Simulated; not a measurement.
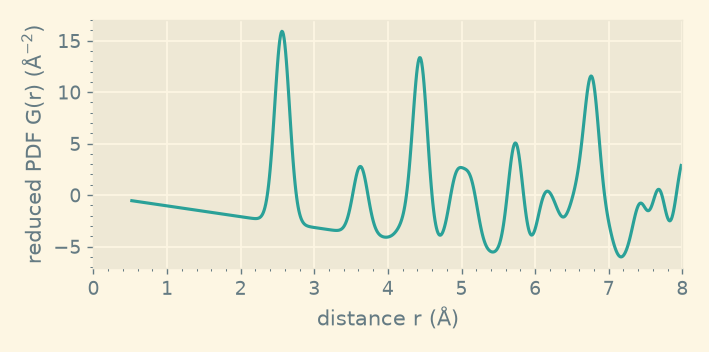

Simulated X-ray pair distribution function, G(r) = R(r)/r − 4πρ₀r, summed over the atomic distances of the structure with each pair weighted by the product of the atomic numbers (X-ray weights at Q = 0); every distance is a Gaussian of σ = 0.10 Å. There is no Q-range truncation.

Candidate polymorphs:

A. 
```
Cu
1.0
     2.55972    0.00000    0.00000
    -1.27986    2.21678    0.00000
     0.00000    0.00000   18.96329
Cu
9
Cartesian
  0.0000 0.0000 0.0000
  0.0000 1.4779 16.8586
  0.0000 0.0000 14.7469
  1.2799 0.7389 6.3211
  0.0000 0.0000 4.2164
  1.2799 0.7389 2.1047
  0.0000 1.4779 12.6422
  1.2799 0.7389 10.5375
  0.0000 1.4779 8.4258
```

B. 
```
CELL_PARAMETERS angstrom
2.43858 0.00000 0.00000
0.00000 7.95245 0.00000
0.00000 0.00000 2.47828
ATOMIC_POSITIONS crystal
Cu 0.00000 0.86614 0.25000
Cu 0.50000 0.63386 0.75000
Cu 0.50000 0.36614 0.25000
Cu 0.00000 0.13386 0.75000
```

Origins: A, the geometry relaxed with DFT PBE, scalar-relativistic, plane waves, PAW; the starting structure was generated, so it need not be a known form of this composition; B, coordinates from a relaxation with DFT r2SCAN, scalar-relativistic, plane waves, PAW.

From which structure was the curve computed?

Candidate A, Cu, R-3m (first clear peaks at 2.56 Å (Cu–Cu) and 3.63 Å (Cu–Cu)). B would give first clear peaks at 2.49 Å (Cu–Cu) and 3.47 Å (Cu–Cu).

Wall times: PBE cell relaxation (3 atoms), 4.2 min; r2SCAN cell relaxation (2 atoms), 6.6 min. They ran on one thread (processor not recorded). The times give a sense of scale, and aren't a controlled comparison. The program was a development build.
